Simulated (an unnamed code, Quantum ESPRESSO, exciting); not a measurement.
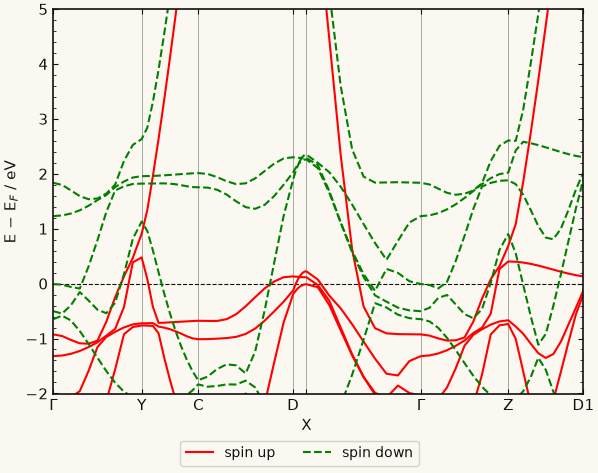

Band structure. Energies are counted from the Fermi level. The path runs straight from each named point to the next.

Which of these calculations gave it?
A. Fe, space group Fmmm (No. 69), close to I4/mmm, 1 atom in the primitive cell (a = 2.76 Å, b = 2.47 Å, c = 2.45 Å, α = 68.26°, β = 56.19°, γ = 55.55°); PBEsol
B. hcp Os, space group P6_3/mmc, 2 atoms in the cell (a = 2.734 Å, c = 4.320 Å (hexagonal axes)); PBEsol
C. CsCl-type CsH, space group Pm-3m (No. 221), 2 atoms in the cell, volume scaled by a factor 0.92 (cubic a = 3.714 Å); PBE

A. A metal: bands cross the Fermi level along this path. At Z the nearest levels lie 0.67 eV below and 0.40 eV above the Fermi level.

unnamed code; PBEsol, all-electron LAPW, collinear spin, ferromagnetic start, no spin-orbit coupling, 13×13×13 k mesh, Fermi-Dirac smearing of 0.05 eV.

The run ends ferromagnetic, with 2.17 μB a cell. The cell is at −11 GPa in this functional. Bands are joined in order of energy, so crossings between the computed points show as kinks or gaps. In reduced coordinates of the cell that was run, Y is (0.5, 0, 0.5), C is (0.5, 0.246, 0.746), D is (0.074, 0.5, 0.574), X is (0, 0.5, 0.5), Z is (0.5, 0.5, 0) and D1 is (0.926, 0.5, 0.426).

Cost: PBEsol band structure in the unnamed code, 32 s on 2 threads. The hosts were shared, so the times are rough. The unnamed code was a development build.
